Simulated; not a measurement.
## Electronic structure of BN in real space

The calculation's input:

```
crystal:
  lattice:
    - [2.7167404752, 0.0, 0.0]
    - [-1.3583702376, 2.0468290754, 0.0]
    - [0.0, 0.0, 4.1196846764]
  atoms:
    - { symbol: B, position: [0.6666666667, 0.3333333333, 0.999708731] }
    - { symbol: B, position: [0.3333333333, 0.6666666667, 0.499708731] }
    - { symbol: "N", position: [0.6666666667, 0.3333333333, 0.625291269] }
    - { symbol: "N", position: [0.3333333333, 0.6666666667, 0.125291269] }
basis:
  ecutwfc: 520.0
kpoints:
  mp_grid: { grid: [12, 12, 6] }
hamiltonian:
  xc: lda
  pseudopotentials: { kind: paw }
scf:
  occupations: { method: gaussian, width: 0.05 }
output:
  forces: true
  stress: true
  eigenvalues: true
  write_density: true
  write_potential: true
  elf: true
  volumetric_format: npy
relax:
  adjacent_minimum: "off"
  f_tol: 0.01
  max_steps: 30
```

Run with:

```sh
dft run input.yaml --threads 1 --pin off --max-ram 2048MiB --backend cpu --events-out ev --progress --plain --runs-dir out
```

Below, planes, directions and counts refer to the conventional cell (a = 2.72 Å, b = 4.09 Å, c = 4.12 Å, α = 90.00°, β = 90.00°, γ = 90.00°).

The fields are those of the relaxed geometry.

Space group Cmc2₁; a structure from a database of computed crystals, not necessarily the ambient phase; changed on purpose from its base cell (strain +e along x and -e along y +0.0700, strain +e along z and -e/2 along x and y -0.0133); computed pressure about 5 GPa in this cell.

Computed with an electronic-structure code, DFT LDA, scalar-relativistic, plane waves, PAW.

The density is the valence pseudo-density of a PAW calculation; it isn't the true density close to the nuclei.

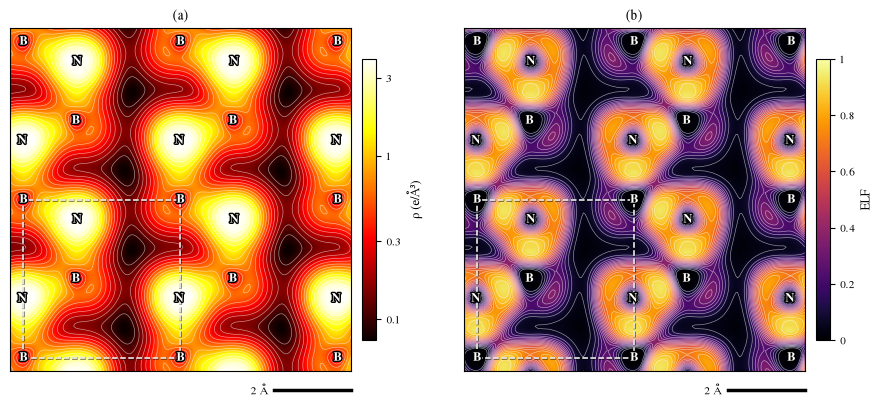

Figure 1. (a) valence electron density; (b) electron localisation function on the (100) plane of the conventional cell.

> What does the map show?

- The plane passes through B and N nuclei.
- B–N (1.49 Å): the density is about 1.7 e/Å³ at the midpoint; the ELF peaks at about 0.95 between the atoms (a shared but strongly polarised pair).
- B–N (1.54 Å): the density is about 1.5 e/Å³ at the midpoint; the ELF peaks at about 0.95 between the atoms: a polar covalent bond.
- Between the atoms the lowest density in this plane is 0.07 e/Å³.

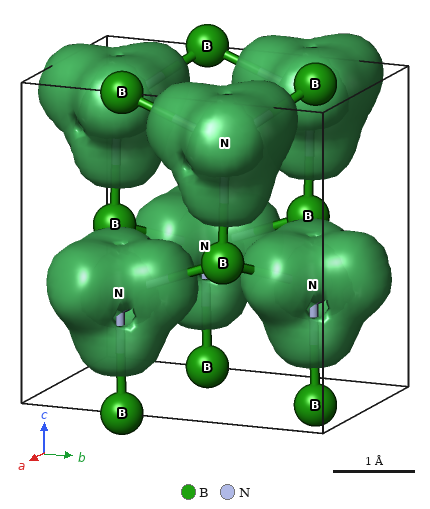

Figure 2. Isosurface of the electron localisation function at 0.7 (green), seen slightly off an axis. Only the valence region is drawn (cores and ρ < 0.01 e/Å³ removed). Sticks mark near contacts.

> Identify the bonds, lone pairs and shells in this picture.

The ELF exceeds this value in four regions on N in which the atom's valence shell and bonds are merged, counted in one cell of 8 atoms. Any copies at cell faces, edges or corners count once.

> Metal or insulator at this level of theory?

It is gapped, with a Kohn–Sham gap of 3.7 eV at the computed k-points, an upper bound to the gap of this method.

The LDA relaxation behind this (4 atoms in its input) took 68 s of wall time on one thread of Arm Neoverse N1, with a peak memory of 0.36 GiB. The host was shared, and the program was a development build.
